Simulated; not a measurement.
Consider MgTe.

```
CELL_PARAMETERS angstrom
4.52000 0.00000 0.00000
-2.26000 3.91443 0.00000
0.00000 0.00000 7.33000
ATOMIC_POSITIONS crystal
Te 0.66667 0.33333 0.88500
Te 0.33333 0.66667 0.38500
Mg 0.66667 0.33333 0.50000
Mg 0.33333 0.66667 0.00000
```

Space group P6₃mc.

Theory: Kohn-Sham DFT of a periodic cell, r2SCANh, built-in PAW.

What can the converged valence pseudo-density and electron localisation function tell about the bonding?

Mg–Te (2.82 Å): ρ at the midpoint is about 0.3 e/Å³; the ELF peaks at about 0.85 in the valence shell of Te, 1.4 Å from its nucleus, and is about 0.85 at the midpoint.

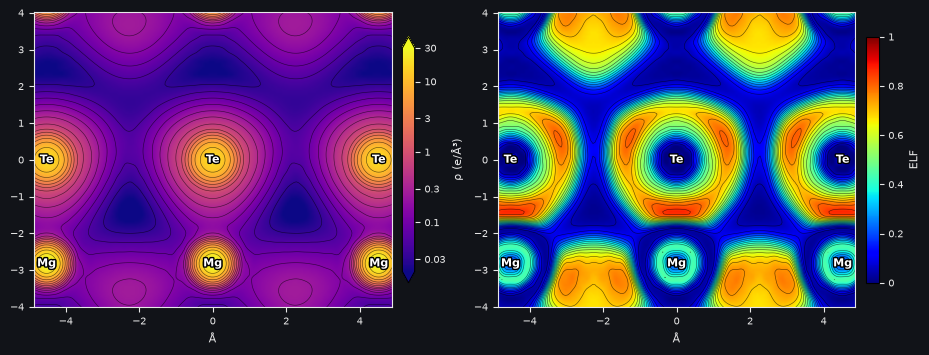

Computed valence pseudo-density and electron localisation function on the (100) plane of the conventional cell, in this order. 

In a PAW calculation such maps are meaningful between the atoms, not at the nuclei.

The r2SCANh single point behind this (4 atoms in its input) took 48 s (wall time) on 2 threads of Arm Neoverse V2, with a peak memory of 2.6 GiB. The host was shared with other jobs. The program was a development build.
